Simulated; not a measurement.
# Single-point calculation, with input and output: TaN

TaN (P6/mmm, 6 atoms in the cell), computed with DFT PBEsol, scalar-relativistic, plane waves, PAW, spin-polarised.

The structure derives from an entry of the Crystallography Open Database.

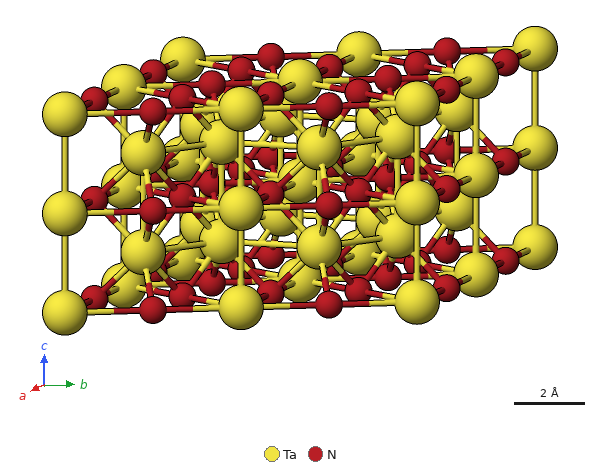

**Figure 1.** The input geometry (ball-and-stick view of the cell of the calculation, repeated 2 × 2 × 2, seen slightly off an axis). An atom can appear more than once, as a periodic image.

Summary:

| quantity | value |
| --- | --- |
| outcome | converged |
| space group (tolerance 0.01 Å) | P6/mmm (191) |
| electrons treated | 54 |
| free energy | −30560.2205 eV |
| Fermi energy | 19.509 eV |
| gap on the k-point mesh | none (metallic) |
| net moment of the cell | 0.00 μB |
| integrated absolute moment | 0.00 μB |
| pressure | 1.96 GPa |
| largest force (length of the vector) | under 0.001 eV/Å |
| hardware | 1 thread of Intel Xeon @ 2.50GHz (Skylake/Cascade Lake), 192 GiB of memory available, shared host |
| wall time | 17 s |
| peak memory | 0.46 GiB |

Remarks:

The program warns: starting moments were lost or changed. Spin–orbit coupling is left out, which matters for Ta.

The input:
```yaml
crystal:
  lattice:
    - [5.1849992558, 0.0, 0.0]
    - [-2.5924996279, 4.4903410741, 0.0]
    - [0.0, 0.0, 2.908]
  atoms:
    - { symbol: Ta, position: [0.0, 0.0, 0.0], spin: 1.0 }
    - { symbol: Ta, position: [0.3333333333, 0.6666666667, 0.5], spin: 1.0 }
    - { symbol: Ta, position: [0.6666666667, 0.3333333333, 0.5], spin: 1.0 }
    - { symbol: "N", position: [0.5, 0.0, 0.0] }
    - { symbol: "N", position: [0.5, 0.5, 0.0] }
    - { symbol: "N", position: [0.0, 0.5, 0.0] }
basis:
  ecutwfc: 420
kpoints:
  mp_grid: { grid: [6, 6, 6] }
hamiltonian:
  xc: pbesol
scf:
  occupations: { method: gaussian, width: 0.1 }
  lower_state_search: "off"
output:
  forces: true
  stress: true
  eigenvalues: true
  populations: true
magnetization:
  spin_polarized: true
```

Launched with:
```bash
dft run input.yaml --threads 1 --pin off --max-ram 2560MiB --backend cpu --events-out ev --progress --plain --runs-dir out
```

What the program printed:
```
Engine: dft, x86_64-unknown-linux-gnu
Pseudopotentials: kind: paw
Pseudopotential: Ta, paw, valence charge 13, recommended cutoff 420 eV (normal), Ta.paw
Pseudopotential: N, paw, valence charge 5, recommended cutoff 420 eV (normal), N.paw
Functional definition: PBEsol
  exchange = pbesol_x
  correlation = pbesol_c
Crystal: 6 atoms, lattice volume = 67.705 Å³
Basis set: ecut = 420 eV, 1287 PW (Γ), exchange–correlation on 72×72×40 points (8 copies of the dense FFT grid, shifted against one another)
Bands: 35, of which v1, the nominal top of the filled ones, is band 27 counted from 1 (26 counted from 0)
Symmetry: 24 space group operations
Space group: P6/mmm (ITA 191), of the structure as read, at distance tolerance 4.1e-5 Å
Magnetic group: BNS 191.233 (UNI 1463), of the structure as read, at distance tolerance 4.1e-5 Å
k-points: 28 of 216
Non-local potential: Ta, projectors of the file, l = 0: 3, l = 1: 2, l = 2: 2, l = 3: 1
Non-local potential: N, projectors of the file, l = 0: 2, l = 1: 2, l = 2: 1
PAW form: soft (Blöchl's): semilocal exchange-correlation on the pseudo side does not see the compensation charge
PAW frozen core: Ta, regenerated for the run's functional, and the local potential with it (the file was generated under x = pbe(κ = 0.804, μ = 0.2195149727645171), c = pbe(β = 0.06672455060314922))
PAW frozen core: N, regenerated for the run's functional, and the local potential with it (the file was generated under x = pbe(κ = 0.804, μ = 0.2195149727645171), c = pbe(β = 0.06672455060314922))
PAW one-centre angular grid: Ta, 590 points (default); XC on 64 Gauss nodes
PAW one-centre angular grid: N, 110 points (default); XC on 64 Gauss nodes
Initial density: superposition of atomic densities (chi_scale 0.1, normalization cell, long waves kept (reshape's long-wave potential 0.02 eV rms))
Starting moments: Σ|m| = 3 μB on 3 of 6 sites
Initial wavefunctions: pseudopotential atomic-orbital guess
Functional: x = pbesol(κ = 0.804, μ = 0.12345679012345678), c = pbesol(β = 0.046)
SCF iter   1: F=—  HF=-30560.825896 eV  |F-HF|=—  |Δ(HF+E_count)|=         —  Δρ=5.64e-2 (↑5.64e-2 ↓5.06e-2)  dr2=4.21e0  dr2_m=9.52e-1  M=0.276 μB ∫|m|=0.447 μB  β_m=0.30  ethr=3.10e-3  ⟨swp⟩=5.3  Hψ=7781  notcnv=0
preconditioner: auto → Kerker (q_TF=auto, 2.627 Å⁻¹)  [metal: Δε(μ)=0.131 eV  Ē_g=10.000 eV  σ=0.100 eV  W_gap=0.49  n_scr=26 (ndim 8)  ℏωp=24.7 eV  f_vac=0.000  D(μ)=0.82/eV (n_scr^D=6)]
spin=Collinear: Kerker preconditioning applied to the charge; magnetization (m = ρ↑ − ρ↓) channel mixes plain (no charge-response kernel on spin).
SCF iter   2: F=—  HF=-30560.397095 eV  |F-HF|=—  |Δ(HF+E_count)|=   4.29e-1  Δρ=3.85e-2 (↑3.85e-2 ↓3.59e-2)  dr2=1.68e0  dr2_m=5.00e-1  M=0.166 μB ∫|m|=0.320 μB  β_m=0.30  ethr=3.10e-3  ⟨swp⟩=2.0  Hψ=2685  notcnv=0  defer=137
SCF iter   3: F=—  HF=-30560.172565 eV  |F-HF|=—  |Δ(HF+E_count)|=   2.25e-1  Δρ=2.41e-2 (↑2.24e-2 ↓2.41e-2)  dr2=2.44e-1  dr2_m=2.64e-1  M=0.075 μB ∫|m|=0.215 μB  β_m=0.30  ethr=3.10e-3  ⟨swp⟩=2.2  Hψ=2845  notcnv=0  defer=138
SCF iter   4: F=—  HF=-30560.170906 eV  |F-HF|=—  |Δ(HF+E_count)|=   1.66e-3  Δρ=1.50e-2 (↑1.50e-2 ↓1.50e-2)  dr2=2.14e-2  dr2_m=1.35e-1  M=0.062 μB ∫|m|=0.168 μB  β_m=0.30  ethr=4.52e-4  ⟨swp⟩=2.5  Hψ=3029  notcnv=0  defer=143
SCF iter   5: F=—  HF=-30560.193204 eV  |F-HF|=—  |Δ(HF+E_count)|=   2.23e-2  Δρ=1.08e-2 (↑1.08e-2 ↓1.07e-2)  dr2=7.72e-3  dr2_m=6.95e-2  M=0.045 μB ∫|m|=0.131 μB  β_m=0.30  ethr=3.96e-5  ⟨swp⟩=1.6  Hψ=2177  notcnv=0  defer=134
SCF iter   6: F=—  HF=-30560.204879 eV  |F-HF|=—  |Δ(HF+E_count)|=   1.17e-2  Δρ=7.69e-3 (↑7.69e-3 ↓7.61e-3)  dr2=8.54e-4  dr2_m=3.60e-2  M=0.033 μB ∫|m|=0.103 μB  β_m=0.30  ethr=1.43e-5  ⟨swp⟩=2.2  Hψ=2650  notcnv=0  defer=134
SCF iter   7: F=—  HF=-30560.212048 eV  |F-HF|=—  |Δ(HF+E_count)|=   7.17e-3  Δρ=5.54e-3 (↑5.45e-3 ↓5.54e-3)  dr2=2.10e-4  dr2_m=1.87e-2  M=0.024 μB ∫|m|=0.080 μB  β_m=0.30  ethr=1.58e-6  ⟨swp⟩=2.0  Hψ=2850  notcnv=0  defer=134
Mixer restart at iter 7: flushing history
spin-set hold released at iteration 7 (site moments contracting): the magnetisation degrees of freedom join the quasi-Newton model from the next iteration; the mixer history was flushed
SCF iter   8: F=—  HF=-30560.215879 eV  |F-HF|=—  |Δ(HF+E_count)|=   3.83e-3  Δρ=3.99e-3 (↑3.96e-3 ↓3.99e-3)  dr2=6.55e-5  dr2_m=9.79e-3  M=0.018 μB ∫|m|=0.063 μB  β_m=0.65  ethr=3.89e-7  ⟨swp⟩=2.0  Hψ=2566  notcnv=0  defer=134
SCF iter   9: F=—  HF=-30560.220454 eV  |F-HF|=—  |Δ(HF+E_count)|=   4.57e-3  Δρ=3.48e-4 (↑2.75e-4 ↓3.48e-4)  dr2=6.32e-6  dr2_m=6.00e-5  M=0.001 μB ∫|m|=0.011 μB  β_m=0.82  ethr=1.21e-7  ⟨swp⟩=3.0  Hψ=3994  notcnv=0  defer=134
SCF iter  10: F=—  HF=-30560.220493 eV  |F-HF|=—  |Δ(HF+E_count)|=   3.95e-5  Δρ=1.62e-4 (↑1.62e-4 ↓6.83e-5)  dr2=6.52e-6  dr2_m=7.92e-6  M=0.000 μB ∫|m|=0.004 μB  β_m=0.91  ethr=1.17e-8  ⟨swp⟩=2.5  Hψ=3460  notcnv=0  defer=133
SCF iter  11: F=—  HF=-30560.220500 eV  |F-HF|=—  |Δ(HF+E_count)|=   6.14e-6  Δρ=3.63e-5 (↑1.05e-5 ↓3.63e-5)  dr2=1.35e-6  dr2_m=1.40e-7  M=-0.000 μB ∫|m|=0.000 μB  β_m=0.82  ethr=1.17e-8  ⟨swp⟩=2.3  Hψ=2807  notcnv=0  defer=133
iter 12 did not close the SCF: its close was put off for a magnetic moment that had not settled (scf_convergence_deferred on its scf_iter line)
SCF iter  12: F=-30560.220499 eV  HF=-30560.220499 eV  |F-HF|=3.81e-9  |Δ(HF+E_count)|=   1.84e-7  Δρ=4.27e-6 (↑3.30e-6 ↓4.27e-6)  dr2=3.36e-9  dr2_m=8.36e-9  M=-0.000 μB ∫|m|=0.000 μB  β_m=0.91  ethr=1.85e-10  ⟨swp⟩=8.7  Hψ=8445  notcnv=0
SCF iter  13: F=-30560.220499 eV  HF=-30560.220499 eV  |F-HF|=1.09e-10  |Δ(HF+E_count)|=   7.20e-9  Δρ=3.24e-7 (↑3.24e-7 ↓2.98e-7)  dr2=1.66e-10  dr2_m=4.40e-11  M=-0.000 μB ∫|m|=0.000 μB  ethr=6.22e-12  ⟨swp⟩=1.1  Hψ=5260  notcnv=0
WARN: the starting moments were not kept: the SCF closed with an absolute magnetisation of 6.2e-6 μB, where they sum to 3 μB in size (3 sites). That is at most 0.1 of that sum. Measured as dr2_m measures the in/out step, that magnetisation stands 4.7e-12 eV from none, at or under the dr2_threshold of 1.0e-7 eV: it is no larger than a step whose dr2_m would equal this threshold. The system may hold no moment; this SCF shows only that its start led to no more than that. To try another start: raise the starting moments (crystal.atoms[].spin, magnetization.per_species, magnetization.initial_magnetization, or on a non-collinear deck that types none of these the spinor_matrix: blocks that start its atoms; where the total moment is fixed, keep their sum and leave initial_magnetization as it is; typed ones take the place of any that the run laid by itself, positive ones on a crystal's lanthanoids without a Hubbard term where scf.initial_density.shell_occupations: [] is typed) or, if the notice of its spin-set hold's release reads "site moments contracting" or "site moments show no strong build", lengthen the hold (scf.mixing.spin_hold: { on: { confirm: 4 } }). Each may lead to a state that holds a moment. A second SCF, from the converged charge density, with the starting moments and any scf.initial_density.shell_occupations laid on it anew, would have followed, and was not run: the deck does not ask for one (magnetization.retry_lost_moments is false, the default). To let it run, set magnetization.retry_lost_moments: true and run the deck again, where that key's refused combinations let it; where memory then withholds it, that run's warning says so.
SCF 1 converged in 13 iterations: F = -30560.220499 eV  dr2 = 1.66e-10
  greatest PAW one-centre occupation: 1.000 electrons in one spin orbital (limit 2), on the Ta atom at site 2 (counted from 0), in its partial waves of l = 0
```

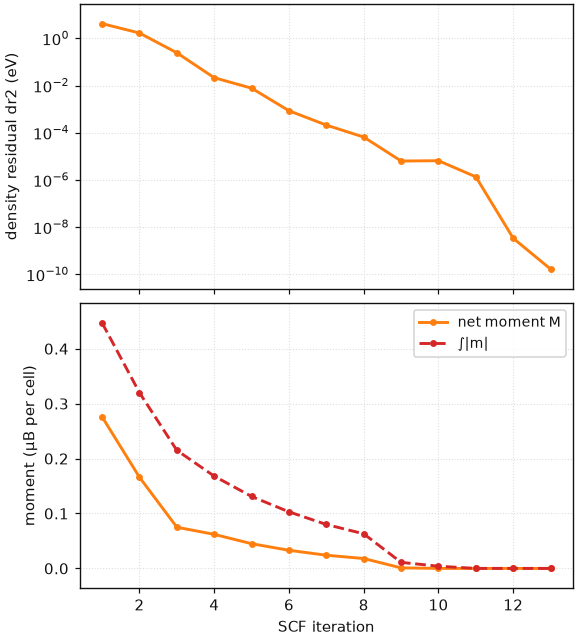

**Figure 2.** Convergence of the self-consistent field: density residual dr2 and magnetic moment against the SCF iteration. The residual falls almost steadily, with no more than small rises. The net moment goes from 0.3 to 0.0 μB per cell, and ∫|m| falls to zero.

```
SCF converged after 13 iterations
Magnetization: -0.0000 μB (27.0000 up, 27.0000 down)
Absolute magnetization: 0.0000 μB (∫|ρ↑−ρ↓|, with the PAW one-centre terms)
Spin contamination: 0.0000 ħ² per cell (⟨S²⟩ above its minimum at these occupations)
Per-site moments (μB) at R_I (Å): [(-1.4913057590721215e-6, 1.0694060965056291), (2.466945853749062e-7, 0.8607786302951544), (2.466945854886376e-7, 0.8607786302951544), (-4.963014419475913e-7, 0.8607786302951547), (-4.963014418917908e-7, 0.8607786302951547), (-4.963014418999861e-7, 0.8607786302951544)]
Free energy (F): -30560.220499 eV
Harris-Foulkes:  -30560.220499 eV  (|F-HF|=1.09e-10)
Internal energy: -30560.216359 eV  (E = F + TS)
E sigma→0 (E₀):  -30560.218429 eV
Entropy (-TS):   -0.004141 eV (-0.690 meV/atom)
Fermi energy:    19.509209 eV
--- Per-component energies (eV) ---
  E_band       = -219.262874
  E_kinetic    = 1498.164957
  E_local      = -2067.951757  (includes V_loc(G=0)·N_el)
  E_nonlocal   = 188.963204
  E_hartree    = 705.011013
  E_xc         = -832.814165
  E_vxc        = -843.825532  (∫ρ·V_xc dr)
  E_paw        = -25186.114732  (= ΣΔE_a)
  E_vpaw       = -404.636842  (= ΣTr[D̂ρ^β])
  E_aug_tail   = 0.000845  (compensation charges beyond the density's cutoff)
  E_ewald      = -4866.200960
  E_core_change = 0.725236  (= ΣΔE_core)
  E_smearing   = -0.004141  (= −TS)
  E_closure    = -0.000000  (closes the sum)
  Σ components = -30560.220499   (vs F -30560.220499, Δ=0.00e0)
--- Forces (eV/Å), atoms counted from 1 ---
  atom   1  Ta     0.00000000    -0.00000000     0.00000000
  atom   2  Ta     0.00000000    -0.00000000    -0.00000000
  atom   3  Ta     0.00000000     0.00000000     0.00000000
  atom   4  N      0.00000000     0.00000000    -0.00000000
  atom   5  N     -0.00000000     0.00000000    -0.00000000
  atom   6  N      0.00000000     0.00000000     0.00000000
  max |Σ_I F_I| component: 2.78e-17 eV/Å
--- Stress (GPa, compression-positive) ---
        2.879074      -0.000000       0.000000
        0.000000       2.879074       0.000000
        0.000000       0.000000       0.107491
  P = ⅓ Tr σ = 1.9552 GPa (19.552 kbar)
--- Band table (eV; the first three rows and the last of 56) ---
  k-point 0 ↑: bands = ["-49.6118", "-49.5626", "-49.3166", "-16.5545", "-16.5545", "-16.1695", "-16.1695", "-15.9316", "-15.8527", "-15.8527", "-15.7898", "-15.0967", "1.0927", "4.3864", "4.3864", "9.2088", "12.2821", "12.2821", "13.3070", "13.3070", "13.9165", "16.3370", "16.5127", "16.5127", "16.9964", "17.4463", "18.2348", "18.2348", "20.3191", "20.3191", "20.7236", "21.6907", "21.6907", "22.6347", "22.7937"]
  k-point 1 ↑: bands = ["-49.5997", "-49.5509", "-49.3073", "-16.5145", "-16.5145", "-16.1833", "-16.1268", "-16.1268", "-16.0151", "-15.8492", "-15.8492", "-15.2660", "1.7020", "4.1025", "4.1025", "10.1982", "12.2632", "12.2632", "13.1391", "13.1391", "13.4752", "15.3943", "15.3943", "16.5486", "17.1291", "18.5810", "18.8001", "18.8001", "19.7889", "19.7889", "21.0232", "22.1598", "22.1598", "22.9301", "22.9301"]
  k-point 2 ↑: bands = ["-49.5754", "-49.5274", "-49.2885", "-16.6555", "-16.4425", "-16.4329", "-16.4329", "-16.0281", "-16.0281", "-15.8545", "-15.8545", "-15.5915", "3.0741", "3.5479", "3.5479", "11.5936", "11.7777", "11.7777", "12.4770", "13.0156", "13.0156", "15.0177", "15.0177", "17.4131", "17.7588", "17.7588", "18.8023", "19.8283", "19.8283", "21.1075", "22.0166", "22.5982", "22.5982", "22.8504", "22.8504"]
  k-point 27 ↓: bands = ["-49.5395", "-49.5395", "-49.2791", "-16.7763", "-16.7763", "-16.4506", "-16.1777", "-16.1777", "-15.9151", "-15.8640", "-15.8640", "-15.7276", "3.1848", "3.7225", "3.7225", "11.5679", "11.5679", "12.4989", "12.4989", "12.8251", "12.8800", "13.1729", "15.8162", "15.8162", "17.0413", "17.0413", "17.6762", "22.0889", "22.0889", "22.2027", "22.2027", "22.2355", "23.3517", "23.3517", "23.6249"]
--- Löwdin populations: 6 sites ---
  site symbol       q [e]    m [muB]
     0     Ta     12.5077    -0.0000
     1     Ta     12.1030     0.0000
     2     Ta     12.1030     0.0000
     3      N      5.6623    -0.0000
     4      N      5.6623    -0.0000
     5      N      5.6623    -0.0000
  spilling = 0.005544 (of n_electrons = 54.000000)
```

File populations.tsv:
```
# site	symbol	l	j	q_up	q_dn
# orbitals = lowdin
# n_electrons = 54.000000
# spilling = 0.005544
0	Ta	0_5S	-	0.984838	0.984838
0	Ta	0_6S	-	0.340407	0.340407
0	Ta	1_5P	-	2.995065	2.995065
0	Ta	2_5D	-	1.933558	1.933560
1	Ta	0_5S	-	0.972849	0.972849
1	Ta	0_6S	-	0.278276	0.278276
1	Ta	1_5P	-	2.990283	2.990283
1	Ta	2_5D	-	1.810101	1.810100
2	Ta	0_5S	-	0.972849	0.972849
2	Ta	0_6S	-	0.278276	0.278276
2	Ta	1_5P	-	2.990283	2.990283
2	Ta	2_5D	-	1.810101	1.810100
3	N	0_2S	-	0.733227	0.733227
3	N	1_2P	-	2.097915	2.097915
4	N	0_2S	-	0.733227	0.733227
4	N	1_2P	-	2.097915	2.097915
5	N	0_2S	-	0.733227	0.733227
5	N	1_2P	-	2.097915	2.097915
```
